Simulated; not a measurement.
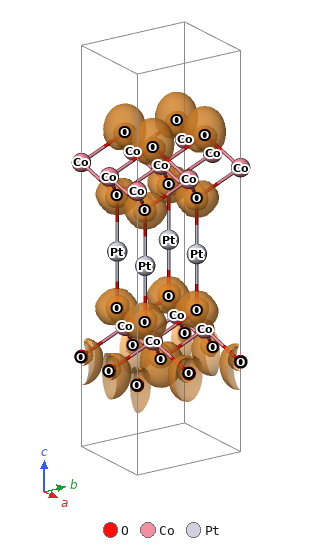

The picture shows: Co₂PtO₄ (slab). Isosurface of the ELF at 0.75 (orange), seen slightly off an axis. Only the valence region is drawn (cores and ρ < 0.01 e/Å³ removed). Sticks mark near contacts.

Not relaxed (largest force 1.7 eV/Å); spin-polarised.

These are results of Kohn-Sham DFT of a periodic cell, PBE, built-in PAW, not measurements.

In a PAW calculation such maps are meaningful between the atoms, not at the nuclei.

**What do the ELF domains correspond to?**

The ELF exceeds this value in four regions wrapped around O (the valence shell of each), counted in one cell of 7 atoms. Counts are for one cell; the picture repeats the cell along the surface.

Values along some short contacts:
Co–O (1.90 Å): the ELF peaks at about 0.85 in the valence shell of O, 0.6 Å from its nucleus, and is about 0.20 at the midpoint: no shared electron pair shows on this line. Pt–O (2.00 Å): the ELF peaks at about 0.85 in the valence shell of O, 0.6 Å from its nucleus, and is about 0.20 at the midpoint.

Timing: the PBE single point behind this (7 atoms in its input) needed 14 s (wall time) on 4 threads of Arm Neoverse V1, with a peak memory of 0.59 GiB. The host was shared, so the time is rough. The program was a development build.
